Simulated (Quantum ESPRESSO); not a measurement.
## Ni3Si: 7 runs along one coordinate

System: Ni3Si (Pm-3m, 4 atoms in the cell).
Method: Kohn-Sham DFT of a periodic cell, PBE, SSSP 1.3 efficiency PBE, spin-polarised (Quantum ESPRESSO 7.5).

The 7 runs differ only in the geometry, by an even scaling of the cell at fixed fractional positions. The structure derives from an entry of the Crystallography Open Database.

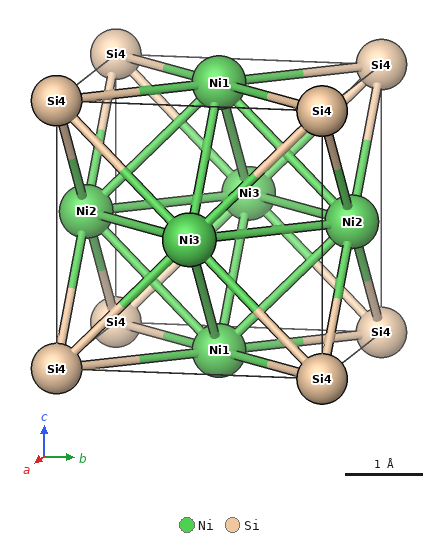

Figure 1. The structure of run 4 (ball-and-stick view of the cell of the calculation, seen slightly off an axis; atoms are numbered from 1 in the order of the input). An atom can appear more than once, as a periodic image.

### Input of run 4
```
&CONTROL
  calculation = 'scf'
  prefix = 'pwscf'
  outdir = './tmp'
  pseudo_dir = './pseudo'
  tprnfor = .true.
  tstress = .true.
  disk_io = 'nowf'
/
&SYSTEM
  ibrav = 0
  nat = 4
  ntyp = 2
  ecutwfc = 55
  ecutrho = 440
  nbnd = 42
  occupations = 'smearing'
  smearing = 'fd'
  degauss = 0.00367493
  nspin = 2
  starting_magnetization(1) = 0.0556
  starting_magnetization(2) = 0
/
&ELECTRONS
  conv_thr = 8d-10
  electron_maxstep = 120
  mixing_beta = 0.3
/
ATOMIC_SPECIES
Ni    58.6934 ni_pbe_v1.4.uspp.F.UPF
Si    28.0850 Si.pbe-n-rrkjus_psl.1.0.0.UPF
CELL_PARAMETERS angstrom
   3.5420000000    0.0000000000    0.0000000000
   0.0000000000    3.5420000000    0.0000000000
   0.0000000000    0.0000000000    3.5420000000
ATOMIC_POSITIONS crystal
Ni     0.5000000000    0.5000000000    0.0000000000
Ni     0.5000000000    0.0000000000    0.5000000000
Ni     0.0000000000    0.5000000000    0.5000000000
Si     0.0000000000    0.0000000000    0.0000000000
K_POINTS automatic
8 8 8 0 0 0
```

Command:
```bash
OMP_NUM_THREADS=1 mpirun -n 2 pw.x -nk 2 -in pw.in > pw.out
```

Run 3 differs from it as follows:
```diff
-   3.5420000000    0.0000000000    0.0000000000
-   0.0000000000    3.5420000000    0.0000000000
-   0.0000000000    0.0000000000    3.5420000000
+   3.5182274716    0.0000000000    0.0000000000
+   0.0000000000    3.5182274716    0.0000000000
+   0.0000000000    0.0000000000    3.5182274716
```

### Results, with one run withheld

| run | volume per atom (Å³) | free energy per atom, from the lowest run given (meV) | pressure (GPa) |
| --- | --- | --- | --- |
| 1 | 10.443 | 6.96 | 7.30 |
| 2 | 10.665 | 0.00 | 2.33 |
| 3 | 10.887 | ? | ? |
| 4 | 11.109 | 4.91 | −6.01 |
| 5 | 11.331 | 15.41 | −9.49 |
| 6 | 11.554 | 30.47 | −12.58 |
| 7 | 11.776 | 49.57 | −15.30 |

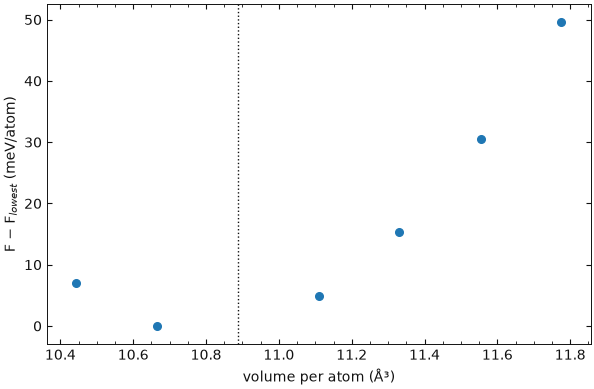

Figure 2. Free energy per atom of the runs given; the dotted line marks run 3.

Estimate the energy of run 3 from the others.

A cubic polynomial in V^(−2/3) (the Birch–Murnaghan form), fitted to the 6 runs given, misses them by at most 0.02 meV per atom. With x = V^(−2/3) − 0.20061 Å⁻², it reads F = 5.672 − 3179.2 x + 3.7574e+05 x² + 7.8579e+05 x³ (meV per atom). At run 3 it gives −0.43 meV per atom, and the run itself gives −0.45. The slope of the fit gives a pressure −dF/dV of −1.86 GPa there, and the run prints −2.08 GPa. The two needn't agree exactly: the fit is approximate, and the printed stress carries an error of its own. The fit has its minimum at 10.791 Å³ per atom, where V d²F/dV² gives 213 GPa: the bulk modulus at this level, since symmetry fixes the shape and the positions.

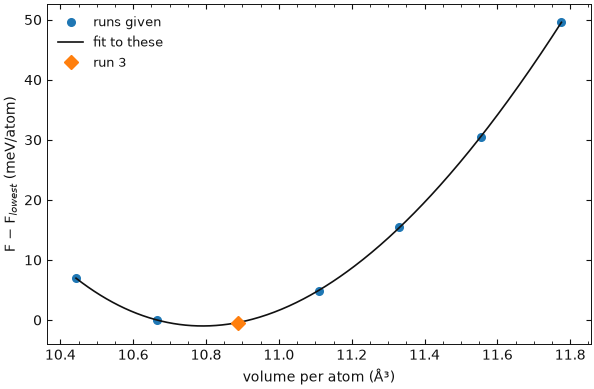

Figure 3. The fit and the withheld run.

### Some lines of the output (run 3)
```
[...]
     total energy              =   -1041.39012903 Ry
     total energy              =   -1041.39134903 Ry
     total energy              =   -1041.39134735 Ry
     total energy              =   -1041.39136511 Ry
     total energy              =   -1041.39137658 Ry
     total energy              =   -1041.39140939 Ry
     total energy              =   -1041.39141235 Ry
     total energy              =   -1041.39141434 Ry
     total energy              =   -1041.39141439 Ry
     the Fermi energy is    17.0552 ev
!    total energy              =   -1041.39141442 Ry
     The total energy is F=E-TS. E is the sum of the following terms:
     Computing stress (Cartesian axis) and pressure
          total   stress  (Ry/bohr**3)                   (kbar)     P=      -20.81
```

Time and hardware: 7 timed runs behind this (PBE single point; inputs of 4 atoms) needed 62 s to 1.8 min of wall time each (median 72 s), on 2 MPI ranks of Arm Neoverse V2. The hosts were shared with other jobs.
